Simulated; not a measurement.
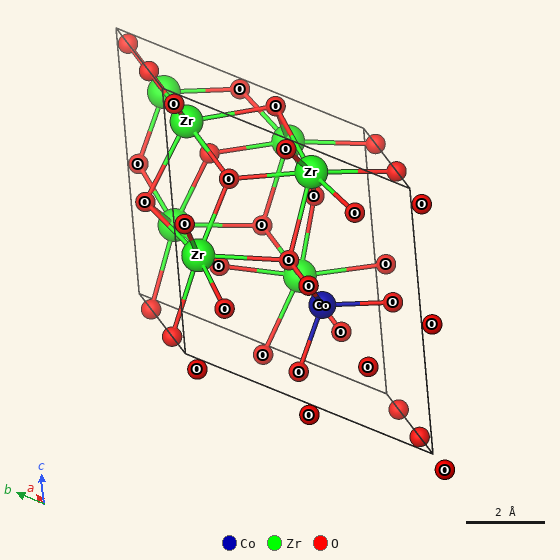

Ball-and-stick drawing of the structure, looking from a general direction. Lines trace the edges of the supercell. The host is ZrO$_{2}$, in a cell of 24 sites, and the cell carries a charge of +1.

Where does the cell differ from the host, and how?

Answer. Cobalt on a zirconium site (a substitutional impurity). It is bonded to four O in a tetrahedral arrangement at about 1.9 Å. Some metal-metal contacts may not be counted.

Level of theory and settings: unnamed code, DFT PBE, scalar-relativistic, plane waves, PAW, plane waves up to 420 eV, a 2×2×2 grid in reciprocal space, Gaussian smearing of 0.01 eV, collinear spins.

Is there a net moment in the defective cell?

Answer. Yes, a net moment of 6.0 μB per cell in this solution.

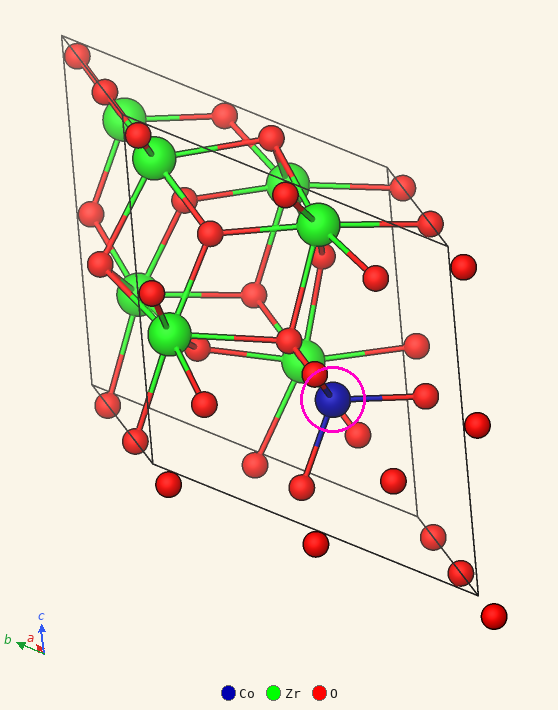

The same cell with a ring at the defect's site.

The atoms were relaxed in the host's cell with DFT PBE, scalar-relativistic, plane waves, PAW.

A run of the PBE relaxation behind this (24 atoms in its input) took 2.5 min on 4 threads of Arm Neoverse V1, with a peak memory of 1.3 GiB. The machine was shared with other jobs. The program was a development build.
